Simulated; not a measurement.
ZnSe

The calculation's input:

```
crystal:
  lattice:
    - [2.78842659712, 2.78842659712, 0.0]
    - [-2.78842659712, 2.78842659712, 0.0]
    - [0.0, 2.78842659712, 2.83349207747]
  atoms:
    - { symbol: Zn, position: [0.0, 0.0, 0.0] }
    - { symbol: Se, position: [0.75, 0.25, 0.5] }
kpoints:
  mp_grid: { grid: [8, 8, 8] }
scf:
  occupations: { method: fixed }
hamiltonian:
  xc: pbesol
  pseudopotentials: { kind: paw }
relax:
  f_tol: 0.002
  max_steps: 80
  cell: { fix: [a, b, gamma] }
output:
  forces: true
  stress: true
  write_density: true
  write_potential: true
  elf: true
  volumetric_format: npy
```

Command:

```sh
dft run input.yaml --threads 1 --pin off --max-ram 3072MiB --backend cpu --events-out ev --progress --plain --runs-dir out
```

Below, planes, directions and counts refer to the conventional cell (a = 3.94 Å, b = 3.94 Å, c = 5.70 Å, α = 90.00°, β = 90.00°, γ = 90.00°).

The fields are those of the relaxed geometry.

Space group I-4m2; changed on purpose from its base cell (in-plane strain -0.01, out-of-plane length and atoms relaxed by PAW).

The calculation used DFT, PBEsol, PAW with the program's default frozen-core files, scalar-relativistic; relaxation of cell and atoms.

In a PAW calculation such maps are meaningful between the atoms, not at the nuclei.

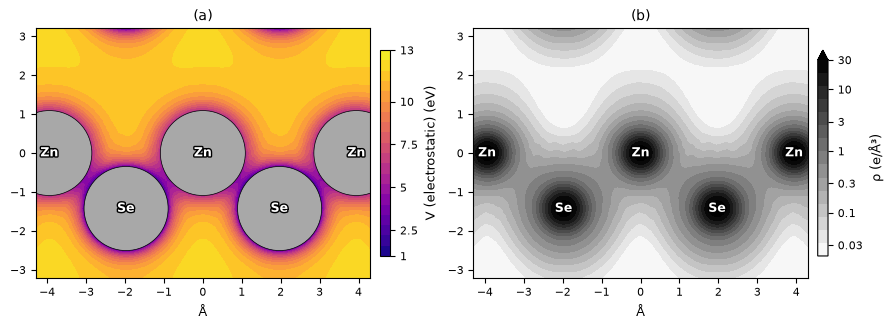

Figure 1. (a) electrostatic potential energy of an electron; (b) valence charge density (pseudo) on the (100) plane of the conventional cell. Grey discs cover the atomic cores in the potential map.

Q: Read the bonding off the picture.

A:
- Atoms in the plane: Zn and Se.
- Zn–Se (2.43 Å): ρ at the midpoint is about 0.48 e/Å³.
- Between the atoms the lowest density in this plane is 0.01 e/Å³.
- Outside the cores the potential energy rises away from the atoms and is highest about 2.4 Å from the nearest atoms; its zero is arbitrary.

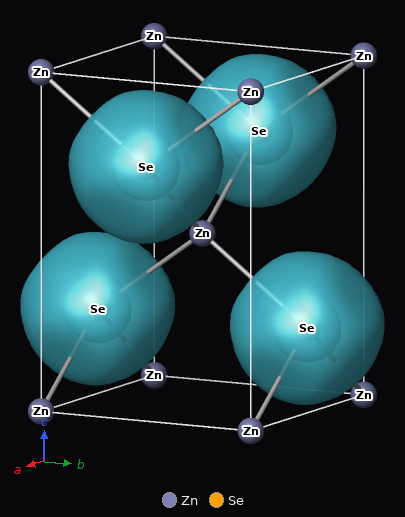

Figure 2. Isosurface of the ELF at 0.65 (cyan), seen at an oblique angle. Core shells and regions of very low density are left out. Sticks mark near contacts.

Q: Describe the localisation domains.

A: The ELF exceeds this value in two regions wrapped around Se (the valence shell of each), counted in one cell of 4 atoms. Any copies at cell faces, edges or corners count once.


Zn–Se (2.43 Å): the ELF is about 0.60 at the midpoint.

Q: Metal or insulator at this level of theory?

A: It is gapped, with a Kohn–Sham gap of 1.2 eV at the computed k-points, an upper bound to the gap of this method.

Cost: the PBEsol relaxation behind this (2 atoms in its input) needed 15 s of wall time on one thread of Intel Xeon 6975P-C (Granite Rapids), with a peak memory of 0.44 GiB. The host was shared, and the program was a development build.
